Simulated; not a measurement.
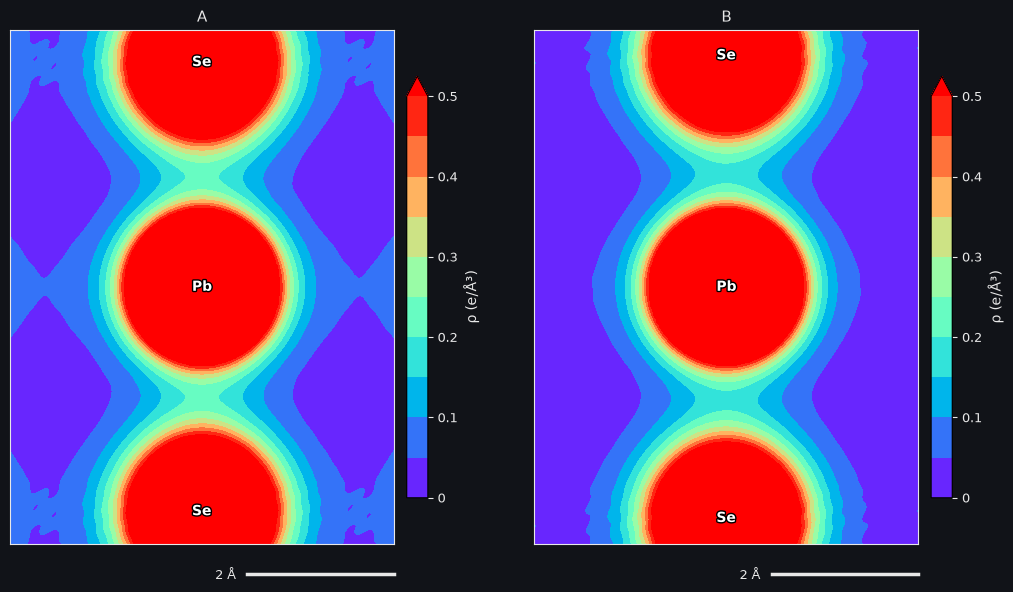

PbSe. The valence pseudo-density of two cells that differ in size and shape, on the (011̄) plane of each (indices in the axes of the calculation cell), at one length scale and on one colour scale: B has 32.3 Å³ an atom and A 28.2.

These are results of an electronic-structure code, DFT PBE+D3(BJ), scalar-relativistic, plane waves, PAW, not measurements.

The density is the valence pseudo-density of a PAW calculation; it isn't the true density close to the nuclei.

The larger cell:

```xyz
2
Lattice="0.0000 3.1513 3.2540 3.1513 0.0000 3.2540 3.1513 3.1513 0.0000" Properties=species:S:1:pos:R:3 pbc="T T T"
Pb    0.0000    0.0000    0.0000
Se    3.1513    3.1513    3.2540
```

The smaller cell: a = 4.291 Å, b = 4.291 Å, c = 4.326 Å, α = 59.74°, β = 59.74°, γ = 60.53°.

> What changes from the larger cell to the smaller?

From the larger cell to the smaller, one Pb–Se contact goes from 3.15 to 3.06 Å, and the density at its midpoint from 0.18 to 0.21 e/Å³; the pressure goes from −2.1 to 1.4 GPa.

Timing: of two timed runs behind this (PBE+D3(BJ) single point; inputs of 2 atoms), the shorter took 3.9 s of wall time and the longer 4.9 s, on one thread of Intel Xeon Platinum 8559C (Emerald Rapids). The hosts were shared with other jobs. The program was a development build.
